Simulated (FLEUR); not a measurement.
**A series of single points on GaP**

System: GaP (2 atoms in the cell).
Method: Kohn-Sham DFT of a periodic cell, WC, all-electron, no spin polarisation (FLEUR MaX-R8.1 (later development tree)).

The 5 runs differ only in the geometry, by an even scaling of the cell at fixed fractional positions. The structure derives from an entry of the Crystallography Open Database.

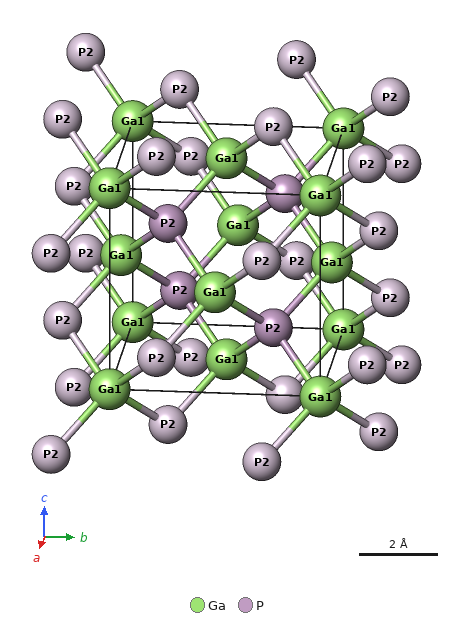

Figure 1. The structure of run 3 (ball-and-stick view of the cell 4 times as large as that of the calculation, set on its symmetry axes, seen at an oblique angle; neighbours outside the cell are drawn fainter; atoms are numbered from 1 in the order of the input).

**Input of run 3**
```
<?xml version="1.0" encoding="UTF-8" standalone="no"?>
<fleurInput fleurInputVersion="0.39">
   <comment>
      GaP                                                                                                 
   </comment>
   <calculationSetup>
      <cutoffs Kmax="5.21" Gmax="16.2" GmaxXC="16.2" numbands="0"/>
      <scfLoop itmax="60" minDistance="0.00001" maxIterBroyd="15" imix="Anderson" alpha="0.05" precondParam="0.0" spinf="2.0" sdNocoIR="T"/>
      <coreElectrons ctail="T" frcor="F" kcrel="0" coretail_lmax="0"/>
      <xcFunctional name="wc" relativisticCorrections="F"/>
      <magnetism jspins="1"/>
      <soc l_soc="F" theta="0.0" phi="0.0" spav="F"/>
      <expertModes spex="0" secvar="F"/>
      <geometryOptimization l_f="F" forcealpha="1.0" forcemix="BFGS" epsdisp="0.00001" epsforce="0.00001"/>
      <ldaU l_linMix="F" mixParam="0.05" spinf="1.0"/>
   </calculationSetup>
   <cell>
      <bzIntegration valenceElectrons="32.0" mode="hist" fermiSmearingEnergy="0.00183747">
         <kPointListSelection listName="default-1"/>
         <!-- k-points included here -->
         <xi:include xmlns:xi="http://www.w3.org/2001/XInclude" href="kpts.xml"> </xi:include>
      </bzIntegration>
      <!-- symmetry operations included here -->
      <xi:include xmlns:xi="http://www.w3.org/2001/XInclude" href="sym.xml"> </xi:include>
      <bulkLattice scale="1.0000000000">
         <bravaisMatrix>
            <row-1>    0.0000000000000000     5.1499761210661497     5.1499761210661497</row-1>
            <row-2>    5.1499761210661497     0.0000000000000000     5.1499761210661497</row-2>
            <row-3>    5.1499761210661497     5.1499761210661497     0.0000000000000000</row-3>
         </bravaisMatrix>
      </bulkLattice>
   </cell>
   <atomSpecies>
      <species name="Gallium (Ga)" element="Ga" atomicNumber="31">
         <mtSphere radius="2.13" gridPoints="725" logIncrement="0.017"/>
         <atomicCutoffs lmax="9" lnonsphr="7"/>
         <electronConfig flipSpins="F">
            <coreConfig>(1s1/2) (2s1/2) (2p1/2) (2p3/2)</coreConfig>
            <valenceConfig>(3s1/2) (3p1/2) (3p3/2) (4s1/2) (3d3/2) (3d5/2) (4p1/2) (4p3/2)</valenceConfig>
            <stateOccupation state="(4p1/2)" spinUp="0.166667" spinDown="0.166667"/>
            <stateOccupation state="(4p3/2)" spinUp="0.333333" spinDown="0.333333"/>
         </electronConfig>
         <energyParameters s="4" p="4" d="3" f="4"/>
         <lo type="SCLO" l="0" n="3" eDeriv="0"/>
         <lo type="SCLO" l="1" n="3" eDeriv="0"/>
         <lo type="SCLO" l="1" n="3" eDeriv="1"/>
         <lo type="HELO" l="2" n="4" eDeriv="0"/>
         <lo type="HELO" l="2" n="4" eDeriv="1"/>
         <lo type="SCLO" l="3" n="4" eDeriv="2"/>
      </species>
      <species name="Phosphorous (P)" element="P" atomicNumber="15">
         <mtSphere radius="1.88" gridPoints="641" logIncrement="0.018"/>
         <atomicCutoffs lmax="8" lnonsphr="6"/>
         <electronConfig flipSpins="F">
            <coreConfig>(1s1/2) (2s1/2)</coreConfig>
            <valenceConfig>(2p1/2) (2p3/2) (3s1/2) (3p1/2) (3p3/2)</valenceConfig>
            <stateOccupation state="(3p1/2)" spinUp="0.500000" spinDown="0.500000"/>
            <stateOccupation state="(3p3/2)" spinUp="1.000000" spinDown="1.000000"/>
         </electronConfig>
         <energyParameters s="3" p="3" d="3" f="4"/>
         <lo type="SCLO" l="1" n="2" eDeriv="0"/>
         <lo type="SCLO" l="0" n="3" eDeriv="2"/>
         <lo type="SCLO" l="2" n="3" eDeriv="2"/>
         <lo type="SCLO" l="3" n="4" eDeriv="2"/>
      </species>
   </atomSpecies>
   <atomGroups>
      <atomGroup species="Gallium (Ga)">
         <relPos label="                   1">.0000000000 .0000000000 .0000000000</relPos>
         <force calculate="T" relaxXYZ="TTT"/>
      </atomGroup>
      <atomGroup species="Phosphorous (P)">
         <relPos label="                   2">-1.000/4.000 -1.000/4.000 -1.000/4.000</relPos>
         <force calculate="T" relaxXYZ="TTT"/>
      </atomGroup>
   </atomGroups>
   <output dos="F" band="F" slice="F">
      <checks vchk="F" cdinf="F"/>
      <bandDOS minEnergy="-.5*Htr" maxEnergy="0.5*Htr" sigma="0.015" storeEVData="T"/>
      <vacuumDOS vacdos="F" integ="F" star="F" nstars="0" locx1="0.0" locy1="0.0" locx2="0.0" locy2="0.0" nstm="0" tworkf="0.0"/>
      <unfoldingBand unfoldBand="F" supercellX="1" supercellY="1" supercellZ="1"/>
      <plotting iplot="0" polar="F">
         <plot TwoD="T" vec1="  1.0  0.0  0.0" vec2="  0.0  1.0  0.0" vec3="  0.0  0.0  1.0" zero="  0.0  0.0  0.0" file="plot"/>
      </plotting>
      <chargeDensitySlicing numkpt="0" minEigenval="0.0" maxEigenval="0.0" nnne="0" pallst="F"/>
      <specialOutput eonly="F"/>
      <moessbauerParams electricFieldGradient="T" isomerShift="T" coreHyperfine="T" valenceHyperfine="T"/>
      <magneticCircularDichroism mcd="F" energyLo="-10.0" energyUp="0.0"/>
   </output>
  <!-- We include the file relax.xml here to enable relaxations (see documentation) -->
  <xi:include xmlns:xi="http://www.w3.org/2001/XInclude" href="relax.xml"> <xi:fallback/> </xi:include>
</fleurInput>
```

Command:
```bash
inpgen -f crystal.txt -profile fastHighL; fleur_MPI
```

Lattice vectors (Å) and fractional positions of run 3:
```
   0.000000    2.725250    2.725250
   2.725250    0.000000    2.725250
   2.725250    2.725250    0.000000
Ga  0.000000  0.000000  0.000000
P   0.750000  0.750000  0.750000
```

Run 2 has the same physical settings and fractional positions; its lattice vectors (Å) are:
```
   0.000000    2.688418    2.688418
   2.688418    0.000000    2.688418
   2.688418    2.688418    0.000000
```

**Results, with one run withheld**

```csv
run,volume per atom (Å³),"free energy per atom, from the lowest run given (meV)",gap on the mesh (eV)
1,19.026,16.99,1.38
2,19.431,?,?
3,20.240,0.00,1.51
4,21.050,10.50,1.39
5,21.455,20.99,1.23
```

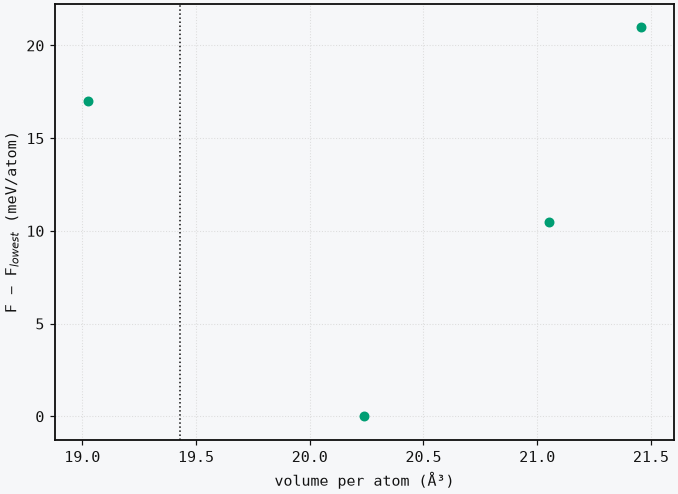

Figure 2. Free energy per atom of the runs given; the dotted line marks run 2.

Fit the runs given and predict run 2.

A quadratic polynomial in V^(−2/3) (the Birch–Murnaghan form), fitted to the 4 runs given, misses them by at most 0.04 meV per atom. With x = V^(−2/3) − 0.13391 Å⁻², it reads F = 0.90712 − 1689.1 x + 6.558e+05 x² (meV per atom). At run 2 it gives 6.37 meV per atom, and the run itself gives 6.29. The fit has its minimum at 20.116 Å³ per atom, where V d²F/dV² gives 84.9 GPa: the bulk modulus at this level, since symmetry fixes the shape and the positions. The gap on the mesh lies between 1.23 eV (run 5) and 1.51 eV (run 3); run 2 has 1.42 eV. These are gaps of this functional on this mesh, which can miss the band edges; they aren't the measured gap.

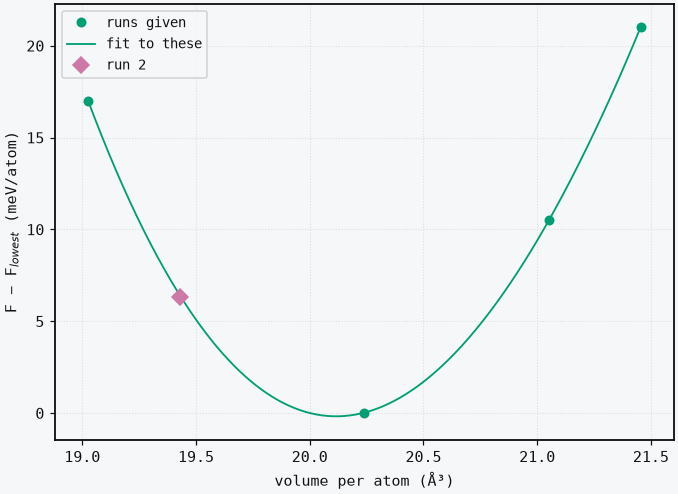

Figure 3. The fit and the withheld run.

**Output (run 2)**
```
Welcome to FLEUR        (www.flapw.de)
      MaX-Release 8.1          (www.max-centre.eu)

 ========== k-point set info ==========
 Selected k-point list: default-1
 k-point list type: mesh
 8 x 8 x 8
 Number of k points: 29

 ------------Calculation Setup---------------------------
 Number of MPI-tasks      :            1
 Number of PE/node        :            1
 Number of OMP-threads    :            1
 Most efficient MPI parallelization for:
           1          29
 Additional eigenvalue parallelization possible
 Number of basis functions:          722
 Approximate size of matrices (H+S) per k-point:         0.016 GB
 --------------------------------------------------------

 Iteration:     1   Distance:       8.49698294 me/bohr^3

 Iteration:     2   Distance:       7.76263046 me/bohr^3

 Iteration:     3   Distance:       4.24703824 me/bohr^3

 Iteration:     4   Distance:       1.31969892 me/bohr^3

 Iteration:     5   Distance:       1.07462751 me/bohr^3

 Iteration:     6   Distance:       0.25330644 me/bohr^3

 Iteration:     7   Distance:       0.12315624 me/bohr^3

 Iteration:     8   Distance:       0.03213831 me/bohr^3

 Iteration:     9   Distance:       0.00603606 me/bohr^3

 Iteration:    10   Distance:       0.00307758 me/bohr^3

 Iteration:    11   Distance:       0.00046109 me/bohr^3

 Iteration:    12   Distance:       0.00039662 me/bohr^3

 Iteration:    13   Distance:       0.00009727 me/bohr^3

 Iteration:    14   Distance:       0.00000812 me/bohr^3

 ********************************************************************
 Run finished successfully
 Stop message:
   all done
 ********************************************************************
```

Time and hardware: 5 timed runs behind this (WC equation of state; inputs of 2 atoms) took 2.6 to 3.3 min of wall time each (median 3.1 min), on one thread of Arm Neoverse V1. The hosts were shared, so the times are rough.
